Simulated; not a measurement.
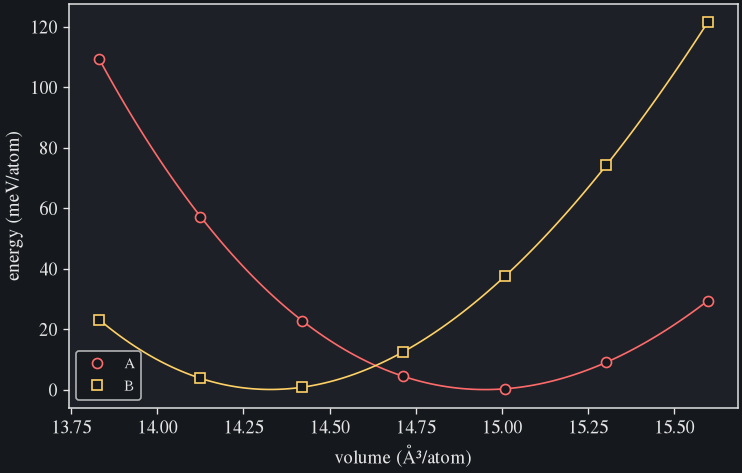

The figure compares two calculations of the energy against volume, each curve from its own zero. The first is for Re, space group P6_3/mmc (No. 194).

The cell holds 2 atoms.

Computed with an electronic-structure code: plane-wave DFT, no spin polarisation; energies at scaled volumes of the given cell, shape and fractions fixed, counted from the fit's minimum, third-order Birch-Murnaghan fit. Level: LDA.

```json
{"setting": "k mesh", "value": "11×11×6"}
{"setting": "occupations", "value": "Fermi–Dirac"}
{"setting": "smearing width", "value": "0.05 eV"}
{"setting": "potentials", "value": "built-in PAW"}
{"setting": "wave cutoff", "value": "420 eV"}
{"setting": "density cutoff", "value": "1680 eV"}
```

In the second, the level changes from LDA to PBE.

Which of A and B is the second calculation, and what did the change do?

Answer. A. The equilibrium volume rises from 14.33 to 14.95 Å³/atom (+4.3 %) and the bulk modulus falls from 403 to 363 GPa (−10 %). As usual, the local density approximation binds more tightly than this gradient-corrected functional.

For both, limits of the calculation: the atomic fractions, and in a volume scan the shape, are frozen while scaling, which makes layered, chain and framework solids too stiff.

V0 and the bulk modulus come from third-order Birch–Murnaghan fits.

Wall times with 2 atoms in the input: PBE single point (7 runs), 0.71 to 1.1 s each; LDA single point (7 runs), 0.77 to 0.99 s each; PBE equation of state, 6 s; LDA equation of state, 6.1 s. They ran on 2 threads of Arm Neoverse V2. Each time covers all that its run computed. The hosts were shared, and the program was a development build.
